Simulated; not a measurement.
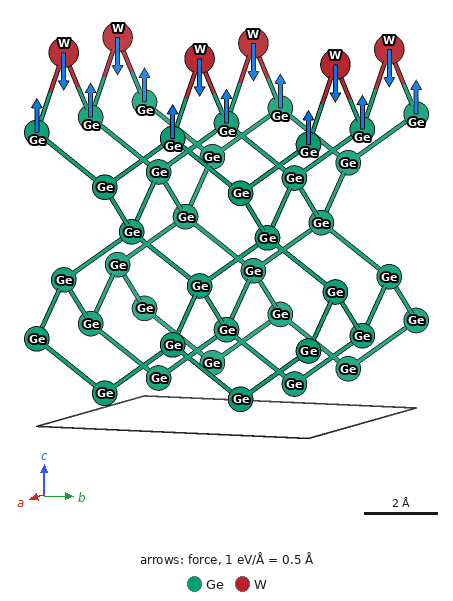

Starting geometry of a slab of composition Ge₆W (cut from the Fd-3m phase) with the computed forces as blue arrows. Style: ball-and-stick. Shown: the 2 × 2 repeat of the cell, outlined in the plane, without the vacuum, slightly off an axis.

Case: W put at a bridge Ge-Ge site. The slab is the (1 0 0) face of Ge with W on it. 3 atoms are held fixed.

These are results of DFT PBEsol, scalar-relativistic, plane waves, PAW, not measurements. Settings: plane-wave cutoff 420 eV; k-point mesh 7 × 7 × 1; occupations gaussian; smearing width 0.1 eV; collinear spin; dipole correction; atoms relaxed in a fixed cell; force threshold 0.03 eV/Å; at most 70 steps.

### Is this structure relaxed? If not, where do the atoms go?

It isn't relaxed: the largest force vector, on the W atom, is 2.12 eV/Å. The final displacements follow the starting forces only in part (cosine between the two patterns 0.77). The energy falls by 0.703 eV per cell of the calculation in 5 accepted moves (6 points after the start). The largest force component goes from 2.1 to 0.0027 eV/Å. 1 step only repeated the SCF at the same geometry. The largest move is that of the W atom, 0.50 Å along the normal (−c). Largest moves by element: W 0.50 Å, Ge 0.02 Å. The cell doesn't change. Near-neighbour distances that change, for instance: Ge–W 2.833 → 2.489 Å, Ge–Ge 2.463 → 2.489 Å, Ge–Ge 2.472 → 2.456 Å. Bond angles that change, for instance: Ge–W–Ge 90.2° → 107.5°, W–Ge–W 90.2° → 107.5°, Ge–Ge–W 114.2° → 110.5°. The run may lie on a higher electronic state than the lowest, so the end point isn't shown to be the ground-state structure. Cost: 2.3 min on 2 threads of AMD EPYC 9R45 96-Core Processor (Zen 5) (shared host), peak memory 1.2 GiB.

Limits of the set-up: the periodic images lie only 4.0 Å apart, so the values are limited by the cell's size.
